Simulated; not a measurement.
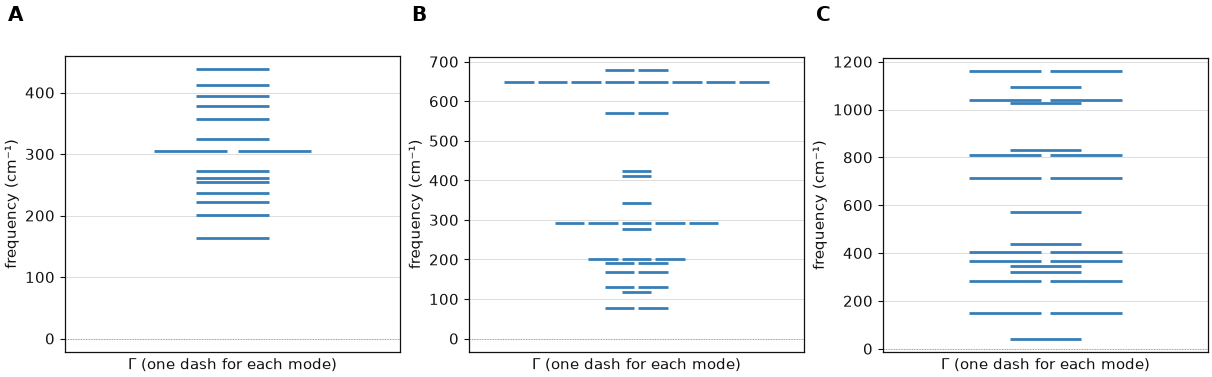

Each panel shows the zone-centre optical phonon frequencies (the three acoustic modes are left out) for one of these solids: NbP₂, C2/m (No. 12), 15.4 Å³/atom; SiO₂, R32 (No. 155), 15.7 Å³/atom; Ti₃AlC₂, P6_3/mmc (No. 194), 12.1 Å³/atom.

Method: harmonic phonon frequencies at the zone centre with atoms at rest in the given cell, without the long-range term of polar modes, the three translations left out, imaginary frequencies are negative; plane waves with PAW datasets, Γ-centred k mesh. Level: LDA, no spin polarisation.

### Which panel belongs to which solid?

A is NbP₂ (modes from 163.3 to 437.8 cm⁻¹); B is Ti₃AlC₂ (modes from 76.4 to 683.0 cm⁻¹); C is SiO₂ (modes from 42.1 to 1159.5 cm⁻¹).

For NbP₂, limits of the calculation: metal sensitive to the k mesh.

For Ti₃AlC₂, limits of the calculation: metal sensitive to the k mesh.

Time and hardware: 3 timed runs behind this (LDA phonon) took 98 s to 4 min of wall time each, on 4 threads of virtual AMD Turin (Zen 5). The hosts were shared, so the times are rough. The program was a development build.
